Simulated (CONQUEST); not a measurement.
## Energy of Rb along an even scaling of the cell

System: Rb (I4/mmm, 2 atoms in the cell).
Method: Kohn-Sham DFT of a periodic cell, PBE, PseudoDojo NC PBE, no spin polarisation (CONQUEST 1.3).

The 7 runs differ only in the geometry, by an even scaling of the cell at fixed fractional positions. The structure derives from a Materials Project entry.

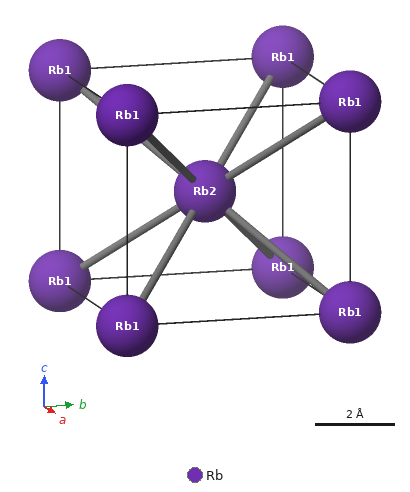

Figure 1. The structure of run 4 (ball-and-stick view of the cell of the calculation, set on other vectors, seen slightly off an axis; atoms are numbered from 1 in the order of the input).

## Input of run 4
```
IO.Title Rb
IO.Coordinates coords.dat
IO.FractionalAtomicCoords T
IO.Iprint 2
IO.Iprint_init 1
General.NumberOfSpecies 1
General.PseudopotentialType hamann
AtomMove.TypeOfRun static
AtomMove.FullStress T
Grid.PointsAlongX 60
Grid.PointsAlongY 60
Grid.PointsAlongZ 60
DM.SolutionMethod diagon
Diag.MPMesh T
Diag.GammaCentred T
Diag.MPMeshX 5
Diag.MPMeshY 5
Diag.MPMeshZ 5
Diag.kT 0.00183747
minE.SCTolerance 1e-6
SC.MaxIters 100
IO.AtomChargeOutput T
%block ChemicalSpeciesLabel
1 85.470 Rb
%endblock
```

Command:
```bash
Conquest
```

Lattice vectors (Å) and fractional positions of run 4:
```
   5.461690    0.000000    0.000000
   0.000000    5.909024    0.000000
   0.000000    0.000000    5.909024
Rb  0.000000  0.000000  0.000000
Rb  0.500000  0.500000  0.500000
```

Run 3 has the same physical settings and fractional positions; its lattice vectors (Å) are:
```
   5.425034    0.000000    0.000000
   0.000000    5.869365    0.000000
   0.000000    0.000000    5.869365
```

## Results, with one run withheld

```tsv
run	volume per atom (Å³)	free energy per atom, from the lowest run given (meV)	pressure (GPa)
1	89.631	0.96	0.11
2	91.538	0.00	0.05
3	93.445	?	?
4	95.352	0.15	−0.06
5	97.259	1.23	−0.12
6	99.166	2.83	−0.15
7	101.073	4.93	−0.20
```

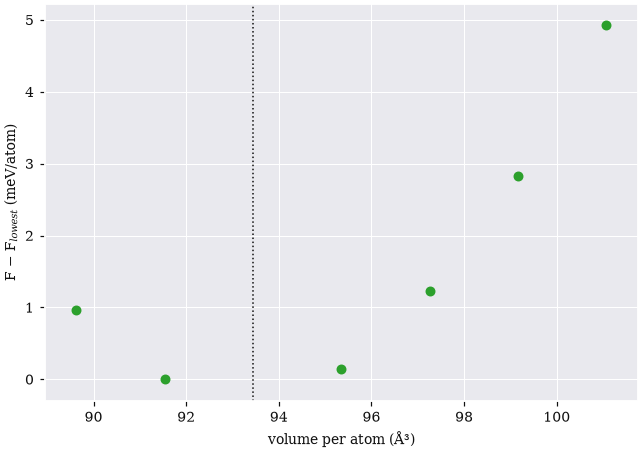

Figure 2. Free energy per atom of the runs given; the dotted line marks run 3.

Fit the runs given and predict run 3.

A cubic polynomial in V^(−2/3) (the Birch–Murnaghan form), fitted to the 6 runs given, misses them by at most 0.02 meV per atom. With x = V^(−2/3) − 0.04785 Å⁻², it reads F = 0.24942 − 1266.9 x + 7.8238e+05 x² − 3.6574e+06 x³ (meV per atom). At run 3 it gives −0.26 meV per atom, and the run itself gives −0.20. The slope of the fit gives a pressure −dF/dV of −0.01 GPa there, and the run prints 0.00 GPa. The fit has its minimum at 93.150 Å³ per atom, where V d²F/dV² gives 2.8 GPa. Cell shape and fractional positions are held, so this is the stiffness under even scaling; the relaxed bulk modulus wasn't computed.

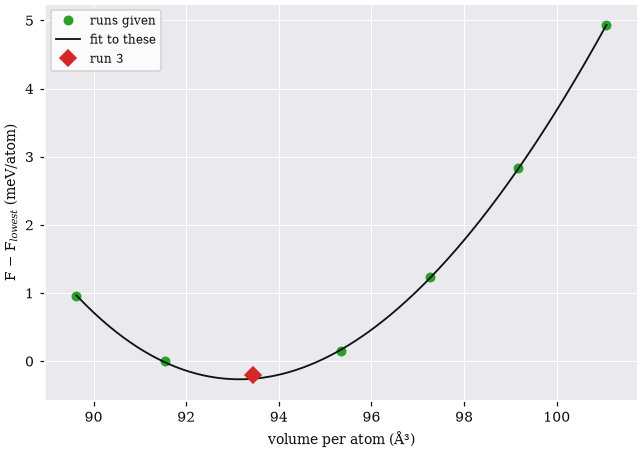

Figure 3. The fit and the withheld run.

## Some lines of the output (run 3)
```
[...]
          DFT Total Energy                 :       -54.138782831889500 Ha
          Free Energy (E-TS)               :       -54.140417535990871 Ha
          DFT Total Energy                 :       -54.139377466522447 Ha
          Free Energy (E-TS)               :       -54.140171109592359 Ha
          DFT Total Energy                 :       -54.139458363128163 Ha
          Free Energy (E-TS)               :       -54.140172606198739 Ha
          DFT Total Energy                 :       -54.139458428103374 Ha
          Free Energy (E-TS)               :       -54.140172578531228 Ha
          DFT Total Energy                 :       -54.139458403629369 Ha
          Free Energy (E-TS)               :       -54.140172350238110 Ha
          DFT Total Energy                 :       -54.139458166325767 Ha
      | Free Energy as E-TS      =       -54.140172350238110 Ha
      |* DFT total energy        =       -54.139458166325767 Ha
    force: Average pressure:     -0.00300839 GPa
```

Notes: With a small basis of atomic orbitals these values can differ much from converged plane-wave results.

Run times: 7 timed runs behind this (PBE equation of state) took 39 to 45 s of wall time each (median 43 s), on one thread of Intel Xeon Platinum 8488C (Sapphire Rapids). The hosts were shared with other jobs, which can slow a run.
